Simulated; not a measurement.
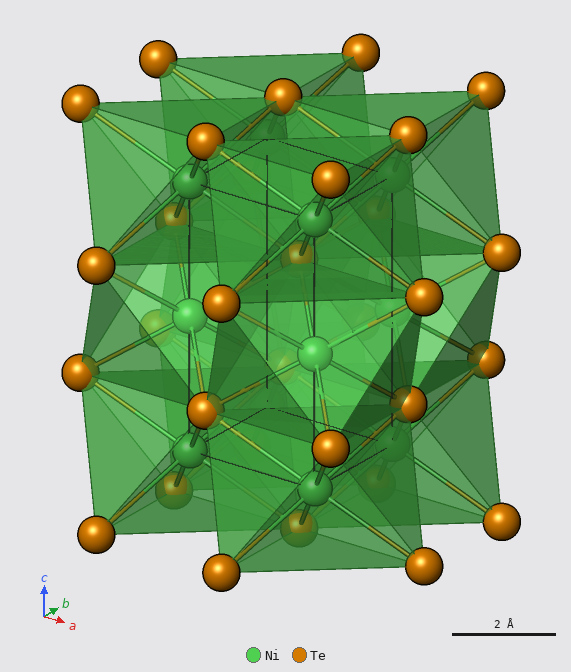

Polyhedral representation of a periodic structure, projected slightly off an axis. Lines trace the edges of the conventional unit cell. A few atoms beyond the faces are included.

Treated as bonds: Ni–Te up to 3.35 Å (cut-off distances).

The composition is NiTe.

Question: What is the name of this structure type?

Answer: Nickel arsenide (NiAs) type.

Question: How many neighbours does Te have, and of what kind?

Answer: Six Ni at about 2.7 Å.

Question: What extended units do the bonds make?

Answer: The bonds build a three-dimensional framework.

Question: What polyhedra appear, and what do they share?

Answer: The polyhedra are NiTe6 octahedra; they share corners, edges and faces.

Starting structure: a structure as deposited in the Crystallography Open Database. The cell was then strained or its atoms displaced on purpose. It was run through an electronic-structure code as a DFT input.

At this level of theory the cell isn't at rest (stretched, at -7 GPa), so its distances can differ from those at equilibrium, the more so the softer the solid.

Time and hardware: the LDA single point behind this (4 atoms in its input) took 22 s of wall time on one thread (processor not recorded). The command was `dft run input.yaml --threads 1 --pin off --max-ram 2560MiB --backend cpu --events-out ev --progress --plain --runs-dir out`. The program was a development build.
